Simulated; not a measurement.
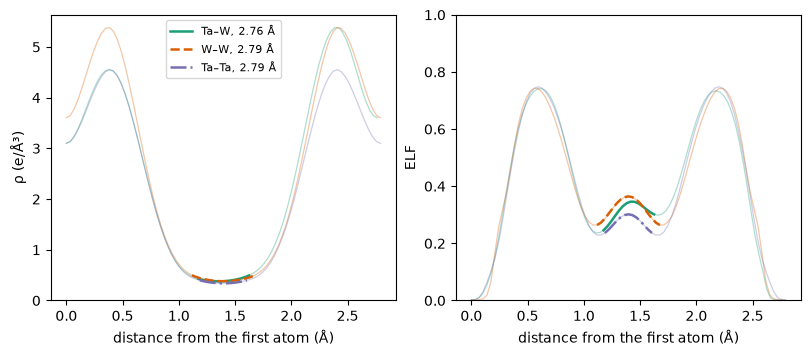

The picture shows: TaW. Valence charge density (pseudo) and ELF along straight lines between neighbouring atoms. Thin, pale parts lie inside the atomic spheres.

Space group Cmmm; a cell that goes back to a database of computed crystals (as listed there, or changed since), not necessarily the ambient phase.

The calculation used Kohn-Sham DFT of a periodic cell, PBEsol, built-in PAW.

In a PAW calculation such maps are meaningful between the atoms, not at the nuclei.

### What can be read from the curves?

Ta–W (2.76 Å): the density is about 0.38 e/Å³ at the midpoint; the ELF is about 0.35 at the midpoint.
W–W (2.79 Å): the density is about 0.38 e/Å³ at the midpoint; the ELF is about 0.35 at the midpoint.
Ta–Ta (2.79 Å): ρ is about 0.34 e/Å³ halfway; the ELF is about 0.30 at the midpoint.

The PBEsol cell relaxation behind this (2 atoms in its input) took 35 s (wall time) on 2 threads of AMD EPYC (Zen 3), with a peak memory of 0.41 GiB. The host was shared with other jobs. The program was a development build.
